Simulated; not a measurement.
# Rb2O: a listed cell, distorted in several ways

A set of self-consistent runs on Rb2O under swapped elements, distortions that keep the symmetry, to map its energy surface near the listed cell.

Method: DFT PBE, scalar-relativistic, plane waves, PAW.

1 further run of the same task is left out (set aside as unsound or not needed).

## Step 1: The starting structure

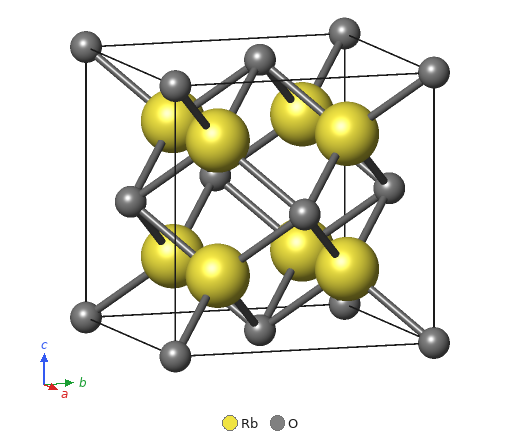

The starting structure, seen slightly off an axis (rubidium yellow, oxygen grey). Atoms on the faces are drawn again on the opposite ones. The cell drawn here is the conventional one.

Coordinates:

```xyz
3
Lattice="0.0000 3.3700 3.3700 3.3700 0.0000 3.3700 3.3700 3.3700 0.0000" Properties=species:S:1:pos:R:3 pbc="T T T"
Rb    1.6850    1.6850    1.6850
Rb    5.0550    5.0550    5.0550
O     0.0000    0.0000    0.0000
```

The structure comes from the Crystallography Open Database.

## Step 2: One element swapped, cell strained: O → S, first probe

What differs from the listed cell: S takes all sites of O, and lengths are scaled by 1.046 as a first guess of the size; strain xx, yy, zz, yz, xz, xy = +4.4, +4.4, +4.4, +0.0, +0.0, +0.0 %.

input.yaml reads:

```yaml
crystal:
  lattice:
    - [0.0, 3.6816177194, 3.6816177194]
    - [3.6816177194, 0.0, 3.6816177194]
    - [3.6816177194, 3.6816177194, 0.0]
  atoms:
    - { symbol: Rb, position: [0.25, 0.25, 0.25] }
    - { symbol: Rb, position: [0.75, 0.75, 0.75] }
    - { symbol: S, position: [0.0, 0.0, 0.0] }
basis:
  ecutwfc: 420
kpoints:
  mp_grid: { grid: [4, 4, 4] }
hamiltonian:
  xc: pbe
scf:
  occupations: { method: gaussian, width: 0.1 }
output:
  forces: true
  stress: true
  eigenvalues: true
```

Standard output:

```text
Warning: RAYON_NUM_THREADS=1 ignored (pool sized by the plan → 1); use --threads N
Engine: dft, x86_64-unknown-linux-gnu
Pseudopotentials: kind: paw
Pseudopotential: Rb, paw, valence charge 9, recommended cutoff 420 eV (normal), Rb.paw
Pseudopotential: S, paw, valence charge 6, recommended cutoff 420 eV (normal), S.paw
Functional definition: PBE
  parameter kappa = 0.804
  parameter beta = 0.06672455060314922
  exchange = pbe_x(kappa = kappa, mu = beta*pi^2/3)
  correlation = pbe_c(beta = beta)
Crystal: 3 atoms, lattice volume = 99.804 Å³
Basis set: ecut = 420 eV, 1917 PW (Γ), exchange–correlation on 72×72×72 points (8 copies of the dense FFT grid, shifted against one another)
Bands: 16, of which v1, the nominal top of the filled ones, is band 12 counted from 1 (11 counted from 0)
Symmetry: 48 space group operations
Space group: Fm-3m (ITA 225), of the structure as read, at distance tolerance 4.6e-5 Å
k-points: 8 of 64
Non-local potential: Rb, projectors of the file, l = 0: 3, l = 1: 2, l = 2: 2
Non-local potential: S, projectors of the file, l = 0: 2, l = 1: 2, l = 2: 2
PAW form: soft (Blöchl's): semilocal exchange-correlation on the pseudo side does not see the compensation charge
PAW one-centre angular grid: Rb, 110 points (default); XC on 64 Gauss nodes
PAW one-centre angular grid: S, 110 points (default); XC on 64 Gauss nodes
Initial density: superposition of atomic densities (neutral atoms: chi_scale 0, normalization atom), corrected by the library's trained network
Initial wavefunctions: pseudopotential atomic-orbital guess
Functional: x = pbe(κ = 0.804, μ = 0.2195149727645171), c = pbe(β = 0.06672455060314922)
SCF iter   1: F=—  HF=-7439.572984 eV  |F-HF|=—  |Δ(HF+E_count)|=         —  Δρ=5.08e-4  dr2=6.74e-4  ethr=1.77e-3  ⟨swp⟩=7.6  Hψ=769  notcnv=0
preconditioner: auto → none  [insulator: Δε(μ)=2.362 eV  Ē_g=12.335 eV  σ=0.100 eV  W_gap=1.00  n_scr=14 (ndim 8)  ℏωp=16.6 eV  f_vac=0.102  D(μ)=0.00/eV (n_scr^D=0)  ε∞_Penn≈2.8]
SCF iter   2: F=—  HF=-7439.573470 eV  |F-HF|=—  |Δ(HF+E_count)|=   4.86e-4  Δρ=2.45e-4  dr2=8.67e-5  ethr=2.81e-6  ⟨swp⟩=3.2  Hψ=350  notcnv=0
SCF iter   3: F=—  HF=-7439.573494 eV  |F-HF|=—  |Δ(HF+E_count)|=   2.36e-5  Δρ=9.12e-5  dr2=9.61e-6  ethr=3.61e-7  ⟨swp⟩=2.0  Hψ=160  notcnv=0
SCF iter   4: F=—  HF=-7439.573557 eV  |F-HF|=—  |Δ(HF+E_count)|=   6.27e-5  Δρ=2.40e-5  dr2=7.06e-7  ethr=4.00e-8  ⟨swp⟩=2.1  Hψ=212  notcnv=0
iter 5 did not close the SCF: its close was put off for the readings that it lacked (scf_convergence_deferred on its scf_iter line)
SCF iter   5: F=-7439.573560 eV  HF=-7439.573560 eV  |F-HF|=1.20e-7  |Δ(HF+E_count)|=   3.73e-6  Δρ=6.76e-6  dr2=3.20e-8  ethr=2.94e-9  ⟨swp⟩=2.1  Hψ=210  notcnv=0
SCF iter   6: F=-7439.573561 eV  HF=-7439.573561 eV  |F-HF|=1.03e-9  |Δ(HF+E_count)|=   1.54e-7  Δρ=6.92e-7  dr2=4.24e-10  ethr=1.34e-10  ⟨swp⟩=4.2  Hψ=706  notcnv=0
SCF 1 converged in 6 iterations: F = -7439.573561 eV  dr2 = 4.24e-10
SCF converged after 6 iterations
Free energy (F): -7439.573561 eV
Harris-Foulkes:  -7439.573561 eV  (|F-HF|=1.03e-9)
Internal energy: -7439.573561 eV  (E = F + TS)
E sigma→0 (E₀):  -7439.573561 eV
Fermi energy:    5.604569 eV
--- Per-component energies (eV) ---
  E_band       = -141.734451
  E_kinetic    = 497.305049
  E_local      = -1199.282913  (includes V_loc(G=0)·N_el)
  E_nonlocal   = 375.287385
  E_hartree    = 314.799531
  E_xc         = -361.652788
  E_vxc        = -365.751772  (∫ρ·V_xc dr)
  E_paw        = -5836.381283  (= ΣΔE_a)
  E_vpaw       = -78.890741  (= ΣTr[D̂ρ^β])
  E_aug_tail   = 0.000000  (compensation charges beyond the density's cutoff)
  E_ewald      = -1229.648541
  E_smearing   = -0.000000  (= −TS)
  E_closure    = 0.000000  (closes the sum)
  Σ components = -7439.573561   (vs F -7439.573561, Δ=0.00e0)
--- Forces (eV/Å), atoms counted from 1 ---
  atom   1  Rb    -0.00000000     0.00000000    -0.00000000
  atom   2  Rb    -0.00000000     0.00000000    -0.00000000
  atom   3  S     -0.00000000     0.00000000    -0.00000000
  max |Σ_I F_I| component: 1.11e-16 eV/Å
--- Stress (GPa, compression-positive) ---
        4.380376       0.000000      -0.000000
        0.000000       4.380376       0.000000
        0.000000       0.000000       4.380376
  P = ⅓ Tr σ = 4.3804 GPa (43.804 kbar)
--- Band table (eV; the first three rows and the last of 8) ---
  k-point 0: bands = ["-21.6636", "-21.4531", "-6.0018", "-6.0018", "-6.0018", "-5.4417", "-5.4417", "-5.4417", "-5.4160", "3.8017", "3.8017", "3.8017", "6.7829", "9.0464", "9.0464", "11.5719"]
  k-point 1: bands = ["-21.6314", "-21.4826", "-6.2213", "-5.9371", "-5.9371", "-5.8792", "-5.5415", "-5.5415", "-4.7437", "3.7360", "3.9647", "3.9647", "7.9081", "9.4023", "9.4023", "10.5322"]
  k-point 2: bands = ["-21.5558", "-21.5554", "-6.5150", "-5.8221", "-5.7749", "-5.7749", "-5.7386", "-5.7386", "-4.5036", "3.8657", "4.1403", "4.1403", "8.7378", "9.9253", "9.9469", "9.9469"]
  k-point 7: bands = ["-21.5539", "-21.5539", "-6.8619", "-6.2552", "-5.7823", "-5.7823", "-5.2999", "-5.2927", "-4.5298", "3.9503", "3.9503", "4.4014", "7.8150", "9.8521", "9.8521", "10.8832"]
```

It took 0.62 s on 1 thread of an x86-64 CPU, shared host; peak memory 0.36 GiB.

## Step 3: Substitution of an element, cell strained: O → S

Edit input.yaml of step 2 so:

```diff
@@ -12,3 +12,3 @@
 kpoints:
-  mp_grid: { grid: [4, 4, 4] }
+  mp_grid: { grid: [6, 6, 6] }
 hamiltonian:
@@ -16,3 +16,3 @@
 scf:
-  occupations: { method: gaussian, width: 0.1 }
+  occupations: { method: gaussian, width: 0.02 }
 output:
@@ -21 +21,2 @@
   eigenvalues: true
+  populations: true
```

Standard output:

```text
Warning: RAYON_NUM_THREADS=1 ignored (pool sized by the plan → 1); use --threads N
Engine: dft, x86_64-unknown-linux-gnu
Pseudopotentials: kind: paw
Pseudopotential: Rb, paw, valence charge 9, recommended cutoff 420 eV (normal), Rb.paw
Pseudopotential: S, paw, valence charge 6, recommended cutoff 420 eV (normal), S.paw
Functional definition: PBE
  parameter kappa = 0.804
  parameter beta = 0.06672455060314922
  exchange = pbe_x(kappa = kappa, mu = beta*pi^2/3)
  correlation = pbe_c(beta = beta)
Crystal: 3 atoms, lattice volume = 99.804 Å³
Basis set: ecut = 420 eV, 1917 PW (Γ), exchange–correlation on 72×72×72 points (8 copies of the dense FFT grid, shifted against one another)
Bands: 16, of which v1, the nominal top of the filled ones, is band 12 counted from 1 (11 counted from 0)
Symmetry: 48 space group operations
Space group: Fm-3m (ITA 225), of the structure as read, at distance tolerance 4.6e-5 Å
k-points: 16 of 216
Non-local potential: Rb, projectors of the file, l = 0: 3, l = 1: 2, l = 2: 2
Non-local potential: S, projectors of the file, l = 0: 2, l = 1: 2, l = 2: 2
PAW form: soft (Blöchl's): semilocal exchange-correlation on the pseudo side does not see the compensation charge
PAW one-centre angular grid: Rb, 110 points (default); XC on 64 Gauss nodes
PAW one-centre angular grid: S, 110 points (default); XC on 64 Gauss nodes
Initial density: superposition of atomic densities (neutral atoms: chi_scale 0, normalization atom), corrected by the library's trained network
Initial wavefunctions: pseudopotential atomic-orbital guess
Functional: x = pbe(κ = 0.804, μ = 0.2195149727645171), c = pbe(β = 0.06672455060314922)
SCF iter   1: F=—  HF=-7439.573092 eV  |F-HF|=—  |Δ(HF+E_count)|=         —  Δρ=5.09e-4  dr2=6.77e-4  ethr=1.77e-3  ⟨swp⟩=8.3  Hψ=1592  notcnv=0
preconditioner: auto → none  [insulator: Δε(μ)=2.362 eV  Ē_g=12.325 eV  σ=0.020 eV  W_gap=1.00  n_scr=14 (ndim 8)  ℏωp=16.6 eV  f_vac=0.102  D(μ)=0.00/eV (n_scr^D=0)  ε∞_Penn≈2.8]
SCF iter   2: F=—  HF=-7439.573629 eV  |F-HF|=—  |Δ(HF+E_count)|=   5.37e-4  Δρ=2.47e-4  dr2=8.97e-5  ethr=2.82e-6  ⟨swp⟩=3.4  Hψ=771  notcnv=0
SCF iter   3: F=—  HF=-7439.573664 eV  |F-HF|=—  |Δ(HF+E_count)|=   3.53e-5  Δρ=9.13e-5  dr2=9.31e-6  ethr=3.74e-7  ⟨swp⟩=2.0  Hψ=336  notcnv=0
SCF iter   4: F=—  HF=-7439.573728 eV  |F-HF|=—  |Δ(HF+E_count)|=   6.33e-5  Δρ=2.45e-5  dr2=7.54e-7  ethr=3.88e-8  ⟨swp⟩=2.1  Hψ=444  notcnv=0
iter 5 did not close the SCF: its close was put off for the readings that it lacked (scf_convergence_deferred on its scf_iter line)
SCF iter   5: F=-7439.573732 eV  HF=-7439.573731 eV  |F-HF|=1.26e-7  |Δ(HF+E_count)|=   3.91e-6  Δρ=8.04e-6  dr2=4.30e-8  ethr=3.14e-9  ⟨swp⟩=2.1  Hψ=418  notcnv=0
SCF iter   6: F=-7439.573732 eV  HF=-7439.573732 eV  |F-HF|=7.70e-10  |Δ(HF+E_count)|=   1.66e-7  Δρ=1.39e-6  dr2=1.51e-9  ethr=1.79e-10  ⟨swp⟩=4.0  Hψ=1367  notcnv=0
SCF 1 converged in 6 iterations: F = -7439.573732 eV  dr2 = 1.51e-9
SCF converged after 6 iterations
Free energy (F): -7439.573732 eV
Harris-Foulkes:  -7439.573732 eV  (|F-HF|=7.70e-10)
Internal energy: -7439.573732 eV  (E = F + TS)
E sigma→0 (E₀):  -7439.573732 eV
Fermi energy:    5.600701 eV
--- Per-component energies (eV) ---
  E_band       = -141.736182
  E_kinetic    = 497.302300
  E_local      = -1199.279438  (includes V_loc(G=0)·N_el)
  E_nonlocal   = 375.288383
  E_hartree    = 314.796723
  E_xc         = -361.651813
  E_vxc        = -365.750513  (∫ρ·V_xc dr)
  E_paw        = -5836.381347  (= ΣΔE_a)
  E_vpaw       = -78.890900  (= ΣTr[D̂ρ^β])
  E_aug_tail   = 0.000000  (compensation charges beyond the density's cutoff)
  E_ewald      = -1229.648541
  E_smearing   = -0.000000  (= −TS)
  E_closure    = -0.000000  (closes the sum)
  Σ components = -7439.573732   (vs F -7439.573732, Δ=0.00e0)
--- Forces (eV/Å), atoms counted from 1 ---
  atom   1  Rb     0.00000000     0.00000000     0.00000000
  atom   2  Rb    -0.00000000    -0.00000000     0.00000000
  atom   3  S     -0.00000000     0.00000000     0.00000000
  max |Σ_I F_I| component: 2.78e-17 eV/Å
--- Stress (GPa, compression-positive) ---
        4.380821       0.000000      -0.000000
        0.000000       4.380821       0.000000
       -0.000000       0.000000       4.380821
  P = ⅓ Tr σ = 4.3808 GPa (43.808 kbar)
--- Band table (eV; the first three rows and the last of 16) ---
  k-point 0: bands = ["-21.6636", "-21.4531", "-6.0018", "-6.0018", "-6.0018", "-5.4416", "-5.4416", "-5.4416", "-5.4164", "3.8014", "3.8014", "3.8014", "6.7828", "9.0463", "9.0463", "11.5717"]
  k-point 1: bands = ["-21.6487", "-21.4665", "-6.0541", "-5.9728", "-5.9728", "-5.8629", "-5.4882", "-5.4882", "-4.9336", "3.7380", "3.8815", "3.8815", "7.3729", "9.2105", "9.2105", "10.8983"]
  k-point 2: bands = ["-21.6088", "-21.5037", "-6.3786", "-5.8882", "-5.8882", "-5.8539", "-5.6077", "-5.6077", "-4.6088", "3.7804", "4.0505", "4.0505", "8.3605", "9.6364", "9.6364", "10.3263"]
  k-point 15: bands = ["-21.5712", "-21.5364", "-6.8735", "-6.2358", "-5.9863", "-5.5666", "-5.3171", "-5.2752", "-4.5394", "3.7013", "4.1880", "4.4054", "7.7700", "9.6142", "10.1638", "11.0513"]
--- Löwdin populations: 3 sites ---
  site symbol       q [e]
     0     Rb      8.2656
     1     Rb      8.2656
     2      S      7.2745
  spilling = 0.008098 (of n_electrons = 24.000000)
```

Run time: 1.1 s. Hardware: 1 thread of an x86-64 CPU, shared host; peak memory 0.37 GiB.

Per atom:

```csv
atom,Löwdin electrons
Rb1,8.27
Rb2,8.27
S3,7.27
```

The Löwdin counts miss 0.19 of the 24 electrons, which the atomic orbitals do not span, so they are no charges.

(Continued in part 2 of 2.)
